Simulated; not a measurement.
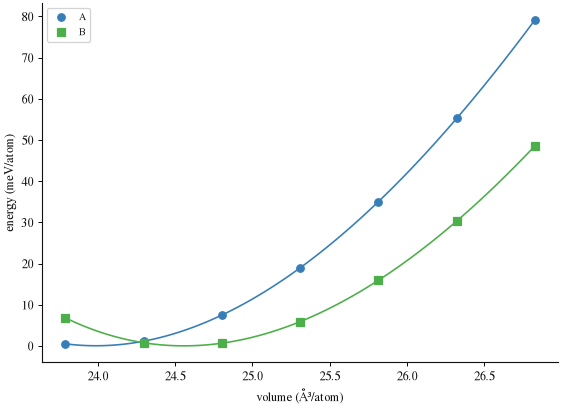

The figure compares two calculations of the energy against volume, each curve from its own zero. The first is for ZrSeS, space group P3m1 (No. 156).

The cell holds 3 atoms.

Method: plane-wave DFT, no spin polarisation; energies at scaled volumes of the given cell, shape and fractions fixed, counted from the fit's minimum, third-order Birch-Murnaghan fit. Level: LDA.

k mesh 8×8×5; occupations Fermi–Dirac; smearing width 0.05 eV; potentials built-in PAW; wave cutoff 420 eV; density cutoff 1680 eV.

In the second, the level changes from LDA to PBEsol.

Which of A and B is the second calculation, and what did the change do?

Answer. B. The equilibrium volume rises from 23.99 to 24.56 Å³/atom (+2.4 %) and the bulk modulus falls from 91.4 to 86.2 GPa (−5.7 %).

For both, limits of the calculation: the atomic fractions, and in a volume scan the shape, are frozen while scaling, which makes layered, chain and framework solids too stiff.

V0 and the bulk modulus come from third-order Birch–Murnaghan fits.

Time and hardware: 16 timed runs behind this (inputs of 3 atoms) needed 3.2 to 30 s of wall time each (median 3.8 s), on one thread of Intel Xeon at 2.3 GHz. The hosts were shared, so the times are rough. The program was a development build.
